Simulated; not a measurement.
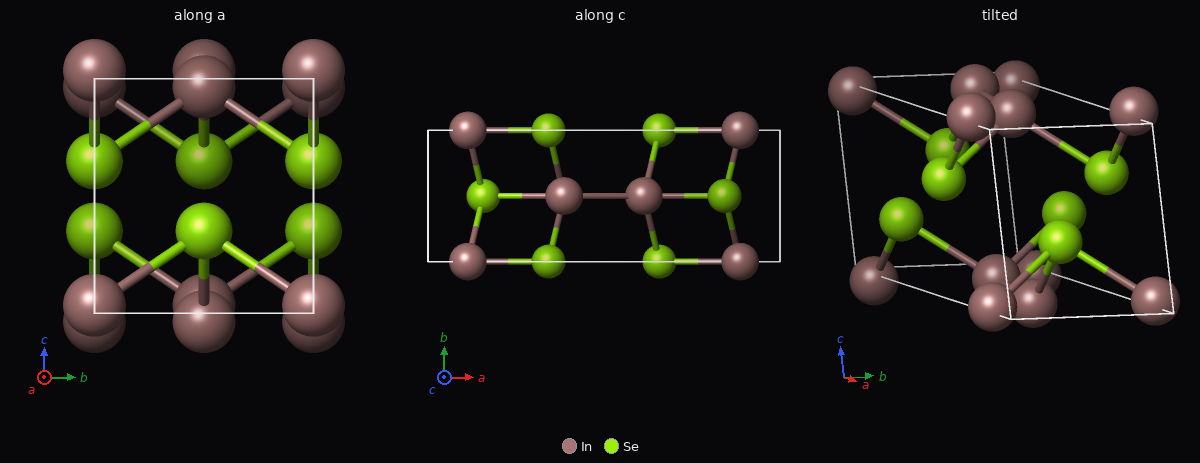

Ball-and-stick representation of a periodic structure, projected along the a axis, along the c axis and slightly off an axis. The wireframe shows the conventional unit cell.

- The stoichiometry is InSe.
- It is base-centred monoclinic, space group C2/m (No. 12).
- Cell content: 4 In, 4 Se, that is 4 formula units.
- Each In atom has three Se and one In around it. Se bonds to three In in a trigonal pyramidal arrangement.
- The contacts within bonding distance build InSe layers parallel to (001).

Starting structure: a structure listed in the Materials Project. Earlier steps of the study, as a rule a relaxation of our own, may have changed the cell and positions, so they can lie some per cent off the listed ones. It went into a calculation with the program.

The HSE06 single point behind this (4 atoms in its input) took 32 s (wall time) on 4 threads of Arm Neoverse V2, with a peak memory of 2.3 GiB. The host was shared with other jobs. The program was a development build.
